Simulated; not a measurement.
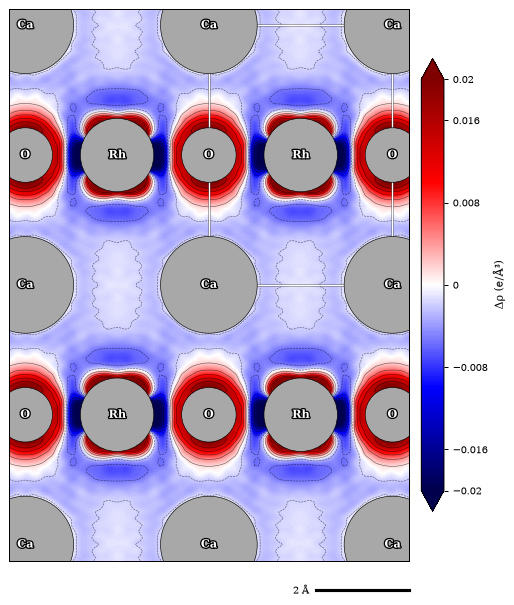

CaRhO3. Difference of the valence pseudo-densities of two functionals at the same geometry, on the (101̄) plane of the calculation cell: one of PBE and r2SCAN less the other.

Both computed with an electronic-structure code (plane waves, PAW), on the same k-point mesh. Grey discs cover the atomic cores.

```cif
data_structure
_symmetry_space_group_name_H-M 'P 1'
_symmetry_Int_Tables_number 1
_cell_length_a 3.9542
_cell_length_b 3.9542
_cell_length_c 3.9542
_cell_angle_alpha 90.000
_cell_angle_beta 90.000
_cell_angle_gamma 90.000
_cell_volume 61.83
loop_
_atom_site_label
_atom_site_type_symbol
_atom_site_fract_x
_atom_site_fract_y
_atom_site_fract_z
_atom_site_occupancy
Ca1 Ca 0.00000 0.00000 0.00000 1
Rh1 Rh 0.50000 0.50000 0.50000 1
O1 O 0.50000 0.50000 0.00000 1
O2 O 0.50000 0.00000 0.50000 1
O3 O 0.00000 0.50000 0.50000 1
```

Question: Which was subtracted from which, and what does the map show?

Answer: It is r2SCAN less PBE. Against PBE, r2SCAN gives less density around Rh (−0.007 e/Å³ on average at 1.1 Å from the nucleus), more density around O (+0.014 e/Å³ on average at 0.7 Å from the nucleus) and a change of −0.019 e/Å³ at the midpoint of Rh–O.

Wall times with 5 atoms in the input: PBE single point, 23 s; r2SCAN single point, 59 s. They ran on one thread of Arm Neoverse V1. Launch command: `dft run input.yaml --threads 1 --pin off --max-ram 2560MiB --backend cpu --events-out ev --progress --plain --runs-dir out`. Each time covers all that its run computed. The hosts were shared with other jobs. The program was a development build.
